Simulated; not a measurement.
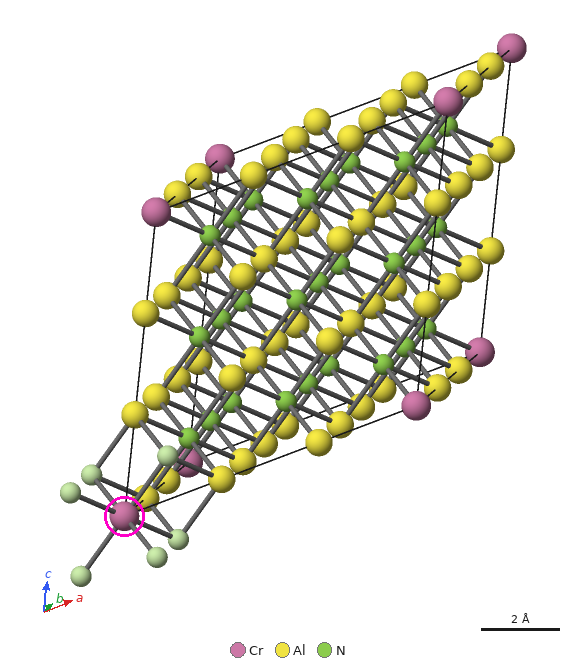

A ball-and-stick rendering, viewed slightly off an axis. Lines trace the edges of the simulation cell. The neighbours of the ringed atom that lie outside the box are added in fainter colours.

The composition is Al26CrN27.

To which atoms is each Al bonded?

Six N in an octahedral arrangement at about 2.0 Å. Some metal-metal contacts may not be counted.

Give the element and the coordination of the marked atom.

It is the only chromium atom in the cell, bonded to six N in an octahedral arrangement at about 2.0 Å.

Is the bonded network molecular, chain-like, layered or three-dimensional?

The bonds build a three-dimensional framework.

Origin of the cell: an entry, possibly a prediction, of the Crystallography Open Database, repeated into a supercell with a point defect put in. Earlier steps of the study may have refined or changed the cell and positions. It went into a calculation with the program.

At this level of theory the cell isn't at rest (compressed, at 32 GPa and forces up to 1.0 eV/Å), so its distances can differ from those at equilibrium, the more so the softer the solid.

Cost: the run behind this (54 atoms in its input) took 4.1 min of wall time on one thread of Arm Neoverse N1, with a peak memory of 1.3 GiB. The command was `dft run input.yaml --threads 1 --pin off --max-ram 3072MiB --backend cpu --events-out ev --progress --plain --runs-dir out`. The host was shared, and the program was a development build.
